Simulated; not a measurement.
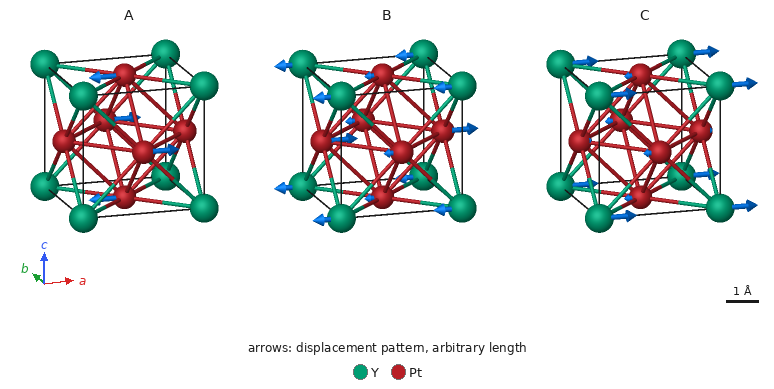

Modes of solid YPt$_{3}$, space group Pm-3m (No. 221), at the zone centre (one member of each degenerate set). Displacements are drawn as blue arrows; their common scale and sign are arbitrary. Style: ball-and-stick. Shown: the cell of the calculation, from a free direction.

Level of theory: DFT PBEsol, scalar-relativistic, plane waves, PAW.

The frequencies depend somewhat on the k-mesh and the smearing.

### Which are infrared-active and which Raman-active?

A is T₂u, silent by symmetry (neither infrared- nor Raman-active) (124 cm⁻¹). B is T₁u, infrared-active by symmetry (125 cm⁻¹). C is T₁u, infrared-active by symmetry (203 cm⁻¹). The crystal has a centre of inversion, so no mode is both. In a metal the free carriers screen the infrared response.

Time and hardware: a run of the PBEsol phonon calculation behind this needed 3.2 min of wall time on one thread of Arm Neoverse V2, with a peak memory of 1.7 GiB. The host was shared, so the time is rough. The program was a development build.
